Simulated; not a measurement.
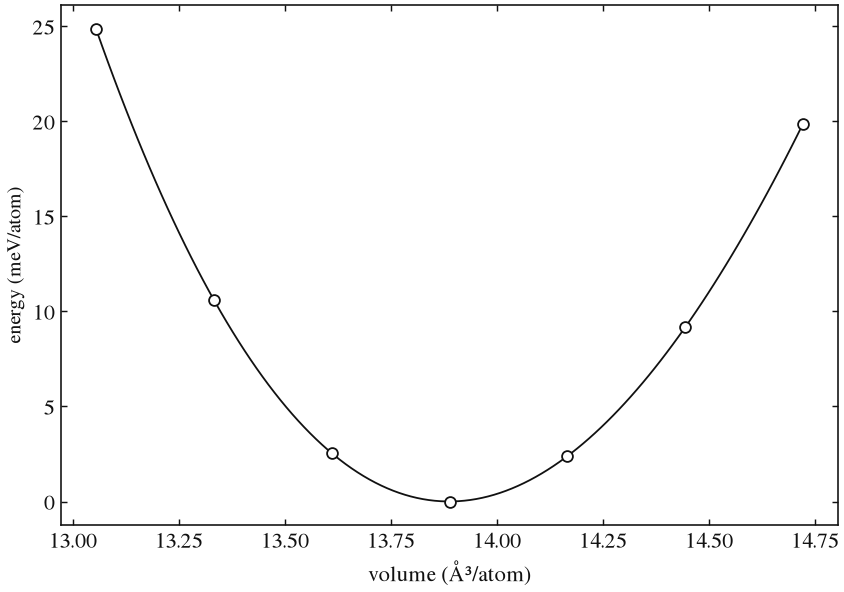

Plotted: energy against volume.

Computed with an electronic-structure code: plane-wave DFT, no spin polarisation; energies at scaled volumes of the given cell, shape and fractions fixed, counted from the fit's minimum, third-order Birch-Murnaghan fit. Level: PBE.

### For which of these solids was it computed?
A. HPbNO₄, P1 (No. 1)
B. In, I4/mmm (No. 139)
C. InGaN₂, P3m1 (No. 156)

C, InGaN₂: energy from 0.00 meV/atom to 24.87 meV/atom, V0 13.89 Å³/atom, B0 142 GPa. The others give: HPbNO₄, energy from 0.00 meV/atom to 16.50 meV/atom, V0 15.59 Å³/atom, B0 84.1 GPa; In, energy from 0.14 meV/atom to 43.34 meV/atom, V0 27.52 Å³/atom, B0 34.8 GPa.

For HPbNO₄, limits of the calculation: spin-orbit coupling left out, heavy elements; shape and atomic fractions are frozen while scaling, which makes layered, chain and framework solids too stiff.

For In, limits of the calculation: shape and atomic fractions are frozen while scaling, which makes layered, chain and framework solids too stiff.

For InGaN₂, limits of the calculation: shape and atomic fractions are frozen while scaling, which makes layered, chain and framework solids too stiff.

Run times: 3 timed runs behind this (PBE equation of state) needed 15 to 52 s of wall time each, on 1 to 8 threads of various AMD EPYC and Intel Xeon processors. The hosts were shared, so the times are rough. The program was a development build.
